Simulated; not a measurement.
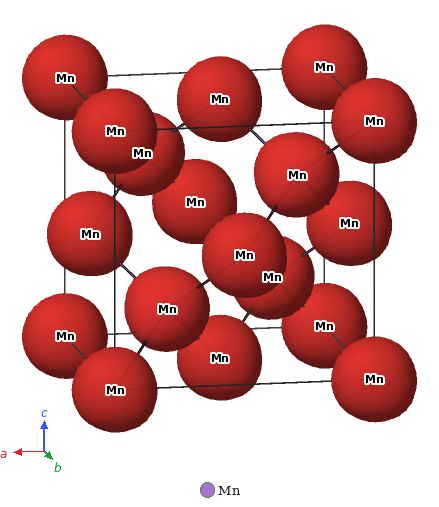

Figure. Mn. Isosurface of the spin density (up minus down) at +0.2 e/Å³ (red), seen at an oblique angle. Sticks mark near contacts.

Space group Fd-3m; the SCF solution may not be the lowest one; the program warned that another magnetic order may lie lower; spin-polarised.

Theory: DFT PBEsol, scalar-relativistic, plane waves, PAW.

```
CELL_PARAMETERS angstrom
5.69240 0.00000 0.00000
0.00000 5.69240 0.00000
0.00000 0.00000 5.69240
ATOMIC_POSITIONS crystal
Mn 0.00000 0.00000 0.00000
Mn 0.50000 0.50000 0.00000
Mn 0.50000 0.00000 0.50000
Mn 0.00000 0.50000 0.50000
Mn 0.25000 0.25000 0.25000
Mn 0.75000 0.75000 0.25000
Mn 0.75000 0.25000 0.75000
Mn 0.25000 0.75000 0.75000
```

Where is the spin, and how is it ordered?

The largest spin moments sit on Mn: +3.6 μB (×8) in one cell of 8 atoms: parallel main moments (a ferromagnetic arrangement) in this solution. The cell of the calculation (2 atoms) carries 7.7 μB of net spin moment.

Cost: a run of the PBEsol cell relaxation behind this (2 atoms in its input) needed 72 s (wall time) on one thread of Arm Neoverse V2, with a peak memory of 0.44 GiB. The host was shared, and the program was a development build.
